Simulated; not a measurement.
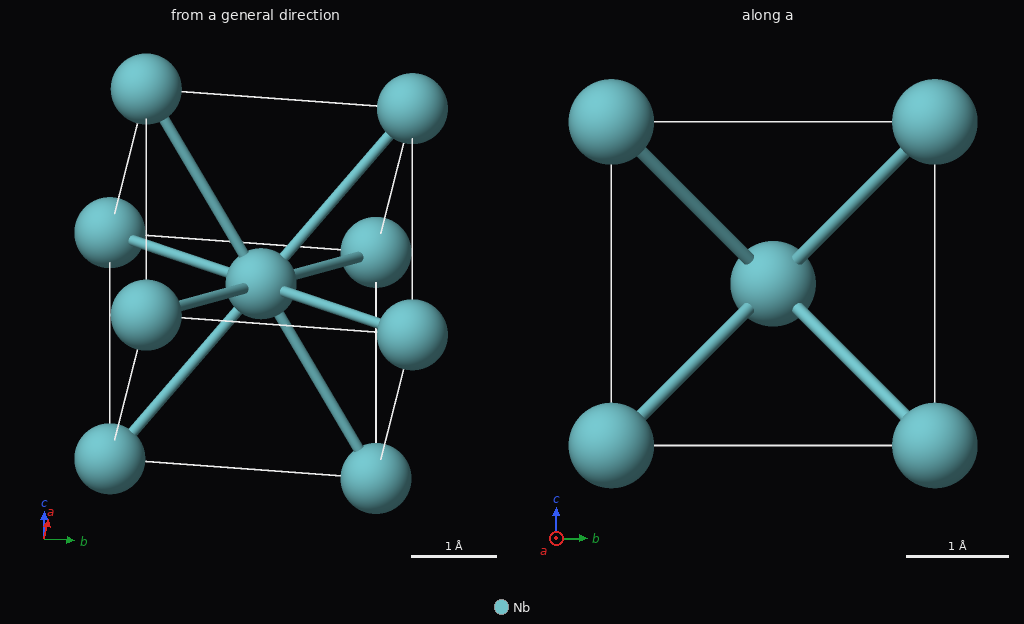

The image is a ball-and-stick drawing of a crystal, viewed from a general direction and along the a axis. The lines enclose the conventional unit cell; boundary atoms appear with their images.

The cell is given by a = 3.193 Å, b = 3.193 Å, c = 3.193 Å, α = 90.00°, β = 90.00°, γ = 90.00°.

What is the number of atoms per cell?

2 (niobium), counting shared atoms by their share.

State the space group and its number.

Im-3m (No. 229), with Nb on 2a.

Which textbook structure type do you recognise?

Body-centred cubic (W type).

Describe the connectivity.

The bonds build a three-dimensional framework.

The initial geometry was a structure listed in the Materials Project. It was relaxed with DFT PBEsol, scalar-relativistic, plane waves, PAW under a constraint or pressure on the cell, so some stress remains.

At this level of theory the cell isn't at rest (compressed, at 15 GPa), so its distances can differ from those at equilibrium, the more so the softer the solid.

The run behind this needed 15 s (wall time) on one thread (processor not recorded). The program was a development build.
